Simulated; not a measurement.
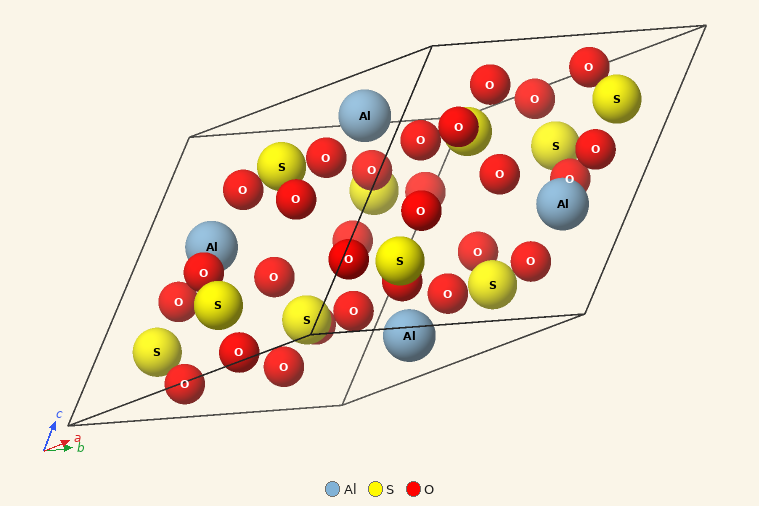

A spheres-only rendering, viewed from a general direction. The wireframe shows the unit cell. Cell: a = 8.271 Å, b = 8.271 Å, c = 8.605 Å, α = 61.27°, β = 61.27°, γ = 60.00°.

Describe the crystal.

- It has the composition Al2S3O12.
- The symmetry is that of R-3c (No. 167), on a rhombohedral (trigonal R) lattice.
- With Z = 2, the cell contains 4 Al, 6 S, 24 O.
- Each Al has six O in an octahedral arrangement at about 1.9 Å. The neighbours of S are four O in a tetrahedral arrangement at about 1.5 Å. O is linked to one Al and one S in a bent arrangement (about 1.9 Å to Al, 1.5 Å to S).

The starting point was a structure listed in the Materials Project. Earlier steps of the study may have refined or changed the cell and positions. An electronic-structure calculation with the program was run on it.

Timing: the run behind this (34 atoms in its input) took 86 s of wall time on one thread of Intel Xeon Platinum 8259CL (Skylake/Cascade Lake). The host was shared, and the program was a development build.
